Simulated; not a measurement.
Consider Ta (slab).

Input file:

```
crystal:
  lattice:
    - [2.9525883342, 0.0, 0.0]
    - [0.0, 2.9525883342, 0.0]
    - [0.0, 0.0, 25.438976166]
  atoms:
    - { symbol: Ta, position: [0.5, 0.5, 0.2948231859] }
    - { symbol: Ta, position: [0.0, 0.0, 0.3768939116] }
    - { symbol: Ta, position: [0.5, 0.5, 0.4589646372] }
    - { symbol: Ta, position: [0.0, 0.0, 0.5410353628] }
    - { symbol: Ta, position: [0.5, 0.5, 0.6231060884] }
    - { symbol: Ta, position: [0.0, 0.0, 0.7051768141] }
basis:
  ecutwfc: 420
kpoints:
  mp_grid: { grid: [12, 12, 1] }
hamiltonian:
  xc: pbesol
scf:
  occupations: { method: gaussian, width: 0.1 }
output:
  forces: true
  stress: true
  eigenvalues: true
  write_density: true
  write_potential: true
  elf: true
  volumetric_format: npy
efield:
  axis: 3
  dipole_correction: true
  ramp_width: 0.04
```

Launched as:

```sh
dft run input.yaml --threads 1 --pin off --max-ram 2560MiB --backend cpu --events-out ev --progress --plain --runs-dir out
```

Not relaxed (largest force component 0.9 eV/Å).

These are results of DFT PBEsol, scalar-relativistic, plane waves, PAW, not measurements.

Question: What will maps of the valence pseudo-density and electron localisation function show?

Answer: Ta–Ta (2.95 Å): ρ at the midpoint is about 0.28 e/Å³; the ELF is about 0.30 at the midpoint.

Question: Metal or insulator at this level of theory?

Answer: It has no gap at the Fermi level in this calculation.

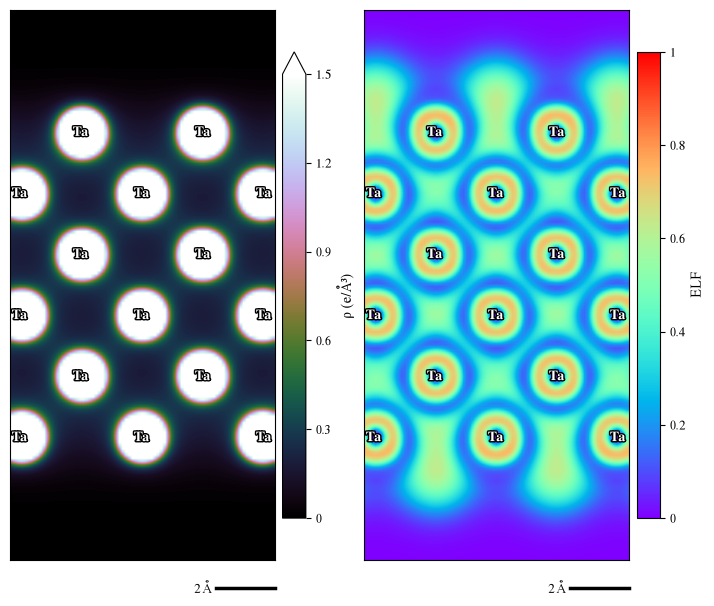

Computed valence pseudo-density and electron localisation function on the (110) plane of the calculation cell, a cut from vacuum to vacuum, in this order. 

Cost: the PBEsol single point behind this (6 atoms in its input) took 38 s of wall time on one thread of Intel Xeon Platinum 8175M (Skylake/Cascade Lake), with a peak memory of 0.55 GiB. The host was shared, and the program was a development build.
